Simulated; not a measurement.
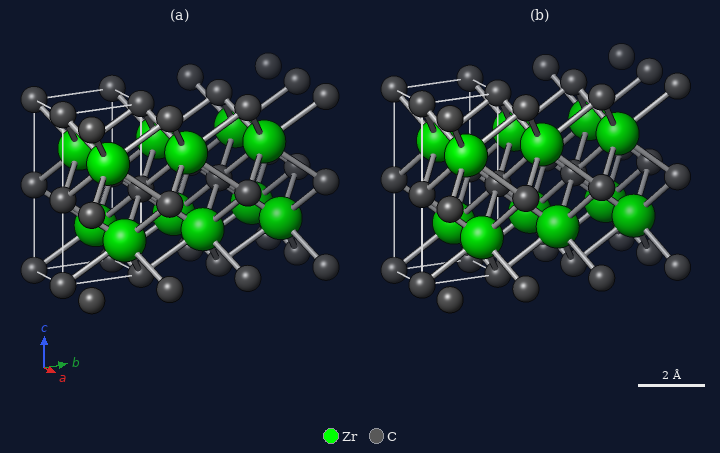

Left: a symmetric starting cell of ZrC. Right: the same structure after one change, at the same scale. The picture is a ball-and-stick view of the cell of the calculation, repeated 2 × 3 × 1 with one cell outlined, seen slightly off an axis.

All numbers below come from DFT PBEsol, scalar-relativistic, plane waves, PAW. (plane-wave cutoff 420 eV; k-point mesh 15 × 15 × 8; occupations gaussian; smearing width 0.1 eV; no spin polarisation)

Which change leads from the left to the right?

Answer. The cell is strained by +6.1 % along c and −2.9 % across it (volume +0.1 %), the atoms keeping their fractional coordinates. No relaxation follows. The starting cell wasn't computed here and needn't be at equilibrium, so the pressure needn't be due to the change alone.

What does the change do?

Answer. The pressure is −7.8 GPa (not all of it need come from the change, since the unchanged cell can be under pressure at this level too). The principal stresses (compression positive) are −18.3 GPa along c and −2.5 GPa across it. All forces vanish by symmetry. The space group stays P6_3/mmc (No. 194).

Timing: the PBEsol single point behind this (4 atoms in its input) took 11 s of wall time on one thread (processor not recorded). The program was a development build.
